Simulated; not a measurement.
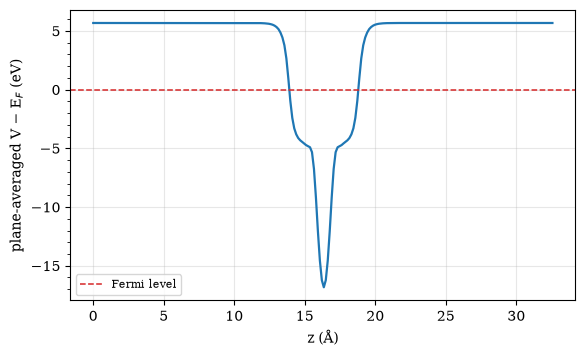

Figure. MoSe2 (slab). Plane average of the electrostatic potential (local pseudopotential plus Hartree) felt by an electron across the slab.

Computed without spin polarisation.

Theory: DFT HSE06, scalar-relativistic, plane waves, PAW.

In a PAW calculation such maps are meaningful between the atoms, not at the nuclei.

### How far above the Fermi level of the calculation is the vacuum level?

5.7 eV. The slab has a gap, so where the Fermi level lies in it, or at its edge, is a convention, and this isn't a work function in the metallic sense.

### How thick is the slab, and how wide the vacuum?

The outermost nuclei are 3.4 Å apart, in 3 atomic planes; the rest of the cell's height, 29.3 Å, is vacuum.

Time and hardware: the run behind this (3 atoms in its input) took 12 min (wall time) on 4 threads of Intel Xeon at 2.5 GHz (Skylake/Cascade Lake), with a peak memory of 6.8 GiB. The host was shared with other jobs. The program was a development build.
